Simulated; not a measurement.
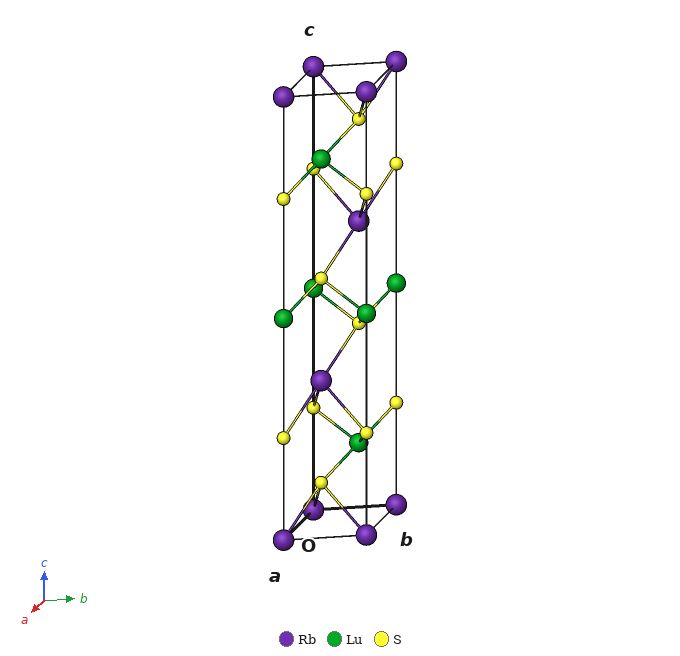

For RbLuS2, a calculation's input that goes back to an entry of the Crystallography Open Database (an earlier step may have relaxed or displaced it): one unit cell is drawn above. All values are computed from the atomic coordinates in the standard setting (tolerance 0.002 Å).

```xyz
12
Lattice="3.9910 0.0000 0.0000 -1.9955 3.4563 0.0000 0.0000 0.0000 22.8380" Properties=species:S:1:pos:R:3 pbc="T T T"
Rb    0.0000    0.0000    0.0000
Lu    1.9955    1.1521   19.0317
S     0.0000    2.3042   20.4849
S     0.0000    0.0000   17.5784
Rb    1.9955    1.1521    7.6127
Lu    0.0000    2.3042    3.8063
S     0.0000    0.0000    5.2596
S     1.9955    1.1521    2.3531
Rb    0.0000    2.3042   15.2253
Lu    0.0000    0.0000   11.4190
S     1.9955    1.1521   12.8723
S     0.0000    2.3042    9.9657
```

**What is its point group?**

-3m (D3d), order 12, trigonal system: one threefold axis, three twofold axes, three mirror planes, an inversion centre.

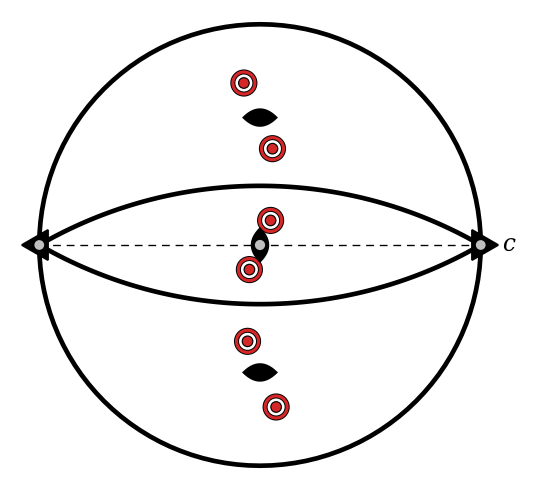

Stereographic projection: filled dots lie in the upper hemisphere, open rings in the lower; heavy lines are mirror planes (a heavy rim: a mirror in the plane of the page); lens, triangle, square and hexagon are 2-, 3-, 4- and 6-fold axes, a lens in an open square is −4, a triangle in an open hexagon −6; thin dashed diameters join the ends of axes that lie in the page; a small open circle marks inversion. The poles are one general form. The a axis points at the viewer.

**What does this class allow?**

Class -3m is centrosymmetric, so neither piezoelectric nor pyroelectric; it is not chiral. Its Laue class is -3m.

Time and hardware: the run behind this (4 atoms in its input) took 1.8 min (wall time) on one thread (processor not recorded). The program was a development build.
